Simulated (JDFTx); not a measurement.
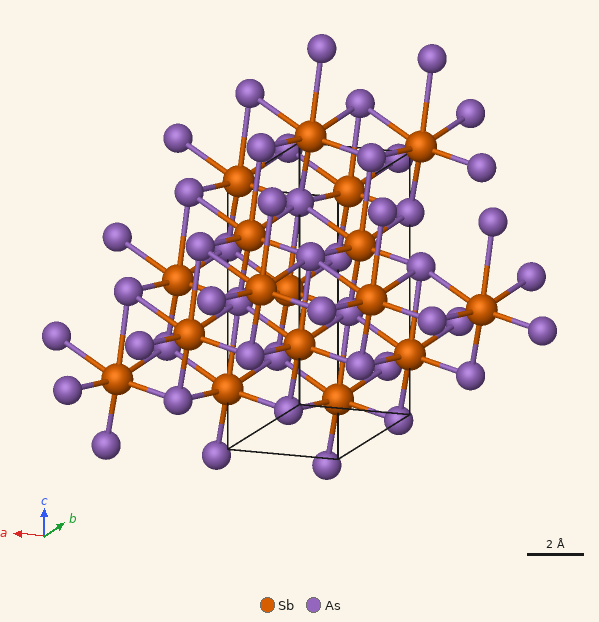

*The input geometry (ball-and-stick view of the cell 3 times as large as that of the calculation, set on its symmetry axes, repeated 2 × 2 × 1, seen at an oblique angle; bonded neighbours outside the cell are drawn too).*

SbAs: band-structure run

The run: band-structure run of SbAs (R3m, 2 atoms in the cell). Method and program: Kohn-Sham DFT of a periodic cell, r2SCAN, SG15-PBE-1.2, no spin polarisation (JDFTx 1.7.0 (patched build)).

The structure derives from a Materials Project entry.

Input
```
include SbAs.lattice
coords-type Lattice
include SbAs.ionpos

ion-species pseudo/Sb.upf
ion-species pseudo/As.upf
elec-cutoff 40 320
elec-ex-corr mgga-x-r2scan mgga-c-r2scan
elec-smearing Fermi 0.0018374661
elec-n-bands 16
electronic-minimize nIterations 30 energyDiffThreshold 1e-06
davidson-band-ratio 1.3
forces-output-coords Cartesian
include path.kpoints
symmetries none
fix-electron-density run.$VAR

dump-name bands.$VAR
dump End Ecomponents EigStats BandEigs Kpoints Forces
```

File SbAs.lattice
```
lattice \
    3.8412729801    -3.8412729801     0.0000000000 \
    2.2177599891     2.2177599891    -4.4355199781 \
    7.0233453433     7.0233453433     7.0233453433
```

File SbAs.ionpos
```
ion Sb     0.7709015900     0.7709015900     0.7709015900 1
ion As     0.2291004100     0.2291004100     0.2291004100 1
```

File path.kpoints
```
kpoint +0.0000000000 +0.0000000000 +0.0000000000 0.020000000000
kpoint +0.0833333333 +0.0000000000 +0.0000000000 0.020000000000
kpoint +0.1666666667 +0.0000000000 +0.0000000000 0.020000000000
kpoint +0.2500000000 +0.0000000000 +0.0000000000 0.020000000000
kpoint +0.3333333333 +0.0000000000 +0.0000000000 0.020000000000
kpoint +0.4166666667 +0.0000000000 +0.0000000000 0.020000000000
kpoint +0.5000000000 +0.0000000000 +0.0000000000 0.020000000000
kpoint +0.5000000000 +0.0466280712 -0.0466280712 0.020000000000
kpoint +0.5000000000 +0.0932561423 -0.0932561423 0.020000000000
kpoint +0.5000000000 +0.1398842135 -0.1398842135 0.020000000000
kpoint +0.5000000000 +0.1865122847 -0.1865122847 0.020000000000
kpoint +0.5000000000 +0.2331403558 -0.2331403558 0.020000000000
kpoint +0.7668596442 +0.5000000000 +0.2331403558 0.020000000000
kpoint +0.7134877153 +0.5000000000 +0.2865122847 0.020000000000
kpoint +0.6601157865 +0.5000000000 +0.3398842135 0.020000000000
kpoint +0.6067438577 +0.5000000000 +0.3932561423 0.020000000000
kpoint +0.5533719288 +0.5000000000 +0.4466280712 0.020000000000
kpoint +0.5000000000 +0.5000000000 +0.5000000000 0.020000000000
kpoint +0.4166666667 +0.4166666667 +0.4166666667 0.020000000000
kpoint +0.3333333333 +0.3333333333 +0.3333333333 0.020000000000
kpoint +0.2500000000 +0.2500000000 +0.2500000000 0.020000000000
kpoint +0.1666666667 +0.1666666667 +0.1666666667 0.020000000000
kpoint +0.0833333333 +0.0833333333 +0.0833333333 0.020000000000
kpoint +0.0000000000 +0.0000000000 +0.0000000000 0.020000000000
kpoint +0.0407300198 +0.0000000000 -0.0407300198 0.020000000000
kpoint +0.0814600395 +0.0000000000 -0.0814600395 0.020000000000
kpoint +0.1221900593 +0.0000000000 -0.1221900593 0.020000000000
kpoint +0.1629200791 +0.0000000000 -0.1629200791 0.020000000000
kpoint +0.2036500988 +0.0000000000 -0.2036500988 0.020000000000
kpoint +0.2443801186 +0.0000000000 -0.2443801186 0.020000000000
kpoint +0.2851101384 +0.0000000000 -0.2851101384 0.020000000000
kpoint +0.3258401581 +0.0000000000 -0.3258401581 0.020000000000
kpoint +0.3665701779 +0.0000000000 -0.3665701779 0.020000000000
kpoint +0.6334298221 +0.3665701779 +0.0000000000 0.020000000000
kpoint +0.5667149110 +0.4332850890 +0.0000000000 0.020000000000
kpoint +0.5000000000 +0.5000000000 +0.0000000000 0.020000000000
kpoint +0.5667149110 +0.5667149110 +0.1165701779 0.020000000000
kpoint +0.6334298221 +0.6334298221 +0.2331403558 0.020000000000
kpoint +0.6111915184 +0.6111915184 +0.2776169632 0.020000000000
kpoint +0.5889532147 +0.5889532147 +0.3220935706 0.020000000000
kpoint +0.5667149110 +0.5667149110 +0.3665701779 0.020000000000
kpoint +0.5444766074 +0.5444766074 +0.4110467853 0.020000000000
kpoint +0.5222383037 +0.5222383037 +0.4555233926 0.020000000000
kpoint +0.5000000000 +0.5000000000 +0.5000000000 0.020000000000
kpoint +0.5000000000 +0.0000000000 +0.0000000000 0.020000000000
kpoint +0.5533719288 +0.0733140356 +0.0733140356 0.020000000000
kpoint +0.6067438577 +0.1466280712 +0.1466280712 0.020000000000
kpoint +0.6601157865 +0.2199421067 +0.2199421067 0.020000000000
kpoint +0.7134877153 +0.2932561423 +0.2932561423 0.020000000000
kpoint +0.7668596442 +0.3665701779 +0.3665701779 0.020000000000
```

Run on 1 thread of AMD EPYC (Zen 3), 192 GiB of memory available, shared host.

Launched with:
```bash
jdftx -c 1 -i bands.in -o bands.out
```

What the program printed
```
*************** JDFTx 1.7.0 (patched build) ***************

Input parsed successfully to the following command list (including defaults):
[... the input with its defaults ...]

---------- Initializing the Grid ----------
R =
[      3.84127     -3.84127            0  ]
[      2.21776      2.21776     -4.43552  ]
[      7.02335      7.02335      7.02335  ]
unit cell volume = 358.992
G =
[   0.817852   0.472187   0.298205  ]
[  -0.817852   0.472187   0.298205  ]
[ -8.65816e-18  -0.944374   0.298205  ]
Minimum fftbox size, Smin = [  68  68  68  ]
Chosen fftbox size, S = [  70  70  70  ]

---------- Initializing tighter grid for wavefunction operations ----------
R =
[      3.84127     -3.84127            0  ]
[      2.21776      2.21776     -4.43552  ]
[      7.02335      7.02335      7.02335  ]
unit cell volume = 358.992
G =
[   0.817852   0.472187   0.298205  ]
[  -0.817852   0.472187   0.298205  ]
[ -8.65816e-18  -0.944374   0.298205  ]
Minimum fftbox size, Smin = [  48  48  48  ]
Chosen fftbox size, S = [  48  48  48  ]

---------- Exchange Correlation functional ----------
Initialized LibXC exchange functional 'Re-regularized SCAN exchange by Furness et al'
Initialized LibXC correlation functional 'Re-regularized SCAN correlation by Furness et al'

---------- Setting up pseudopotentials ----------
Width of ionic core gaussian charges (only for fluid interactions / plotting) set to 0

Reading pseudopotential file 'pseudo/Sb.upf':
  'Sb' pseudopotential, 'PBE' functional
  Generated using ONCVPSP code by D. R. Hamann
  15 valence electrons, 0 orbitals, 6 projectors, 602 radial grid points, with lMax = 2
  Core radius for overlap checks: 2.77 bohrs.

Reading pseudopotential file 'pseudo/As.upf':
  'As' pseudopotential, 'PBE' functional
  Generated using ONCVPSP code by D. R. Hamann
  5 valence electrons, 0 orbitals, 6 projectors, 602 radial grid points, with lMax = 2
  Core radius for overlap checks: 2.53 bohrs.

Initialized 2 species with 2 total atoms.

Folded 50 k-points by 1x1x1 to 50 k-points.

---------- Setting up k-points, bands, fillings ----------
No reducable k-points.
Computing the number of bands and number of electrons
Calculating initial fillings.
nElectrons:  20.000000   nBands: 16   nStates: 50

----- Setting up reduced wavefunction bases (one per k-point) -----
average nbasis = 4331.620 , ideal nbasis = 4337.795

---------- Setting up ewald sum ----------
Optimum gaussian width for ewald sums = 2.580185 bohr.
Real space sum over 1331 unit cells with max indices [  5  5  5  ]
Reciprocal space sum over 2197 terms with max indices [  6  6  6  ]

---------- Allocating electronic variables ----------
Reading n from file 'run.n' ... done
Reading tau from file 'run.tau' ... done
Initializing wave functions:  (No orbitals for LCAO)  bandwidth-limited random numbers

----------- Band structure minimization -------------
Minimization will be done independently for each quantum number.

---- Minimization of quantum number:     0  [ +0.0000000 +0.0000000 +0.0000000 ]  0.040000000 ----
BandDavidson: Iter:   0  Eband: +0.354167259280924
BandDavidson: Iter:   1  Eband: +0.206485322686253  dEband: -1.476819e-01
BandDavidson: Iter:   2  Eband: +0.075704825950481  dEband: -1.307805e-01
BandDavidson: Iter:   3  Eband: +0.034190269584230  dEband: -4.151456e-02
[... 742 lines of inner loops ...]
BandDavidson: Iter:  10  Eband: +0.024676933199454  dEband: -2.825129e-06
BandDavidson: Iter:  11  Eband: +0.024676026602098  dEband: -9.065974e-07
BandDavidson: Converged (dEband<1.000000e-06)
	FillingsUpdate:  mu: +0.356175512  nElectrons: 20.000000
WARNING: these k-points are no uniform mesh, so that mu and the fillings of partly filled bands are only those of these points: take mu from the calculation that made the density or potential.

Dumping 'bands.eigStats' ...
	eMin: -0.706976 at state 35 ( [ +0.500000 +0.500000 +0.000000 ] spin 0 )
	HOMO: +0.353204 at state 6 ( [ +0.500000 +0.000000 +0.000000 ] spin 0 )
	mu  : +0.356176
	LUMO: +0.357433 at state 42 ( [ -0.477762 -0.477762 +0.455523 ] spin 0 )
	eMax: +0.790794 at state 12 ( [ -0.233140 +0.500000 +0.233140 ] spin 0 )
	HOMO-LUMO gap: +0.004228
	Optical gap  : +0.029307 at state 6 ( [ +0.500000 +0.000000 +0.000000 ] spin 0 )
Done!
```

Summary

| quantity | value |
| --- | --- |
| outcome | converged |
| space group (tolerance 0.01 Å) | R3m (160) |
| electrons treated | 20 |
| Fermi energy of the self-consistent step | 9.499 eV |
| gap on the band path | 0.00 eV |
| wall time | 2.3 min |
| peak memory | 0.14 GiB |

Remarks

The settings depart from the standard set-up of this series, which can bear on the numbers. Points of doubt noted for this run: coarse mesh; metagga forces on grid.
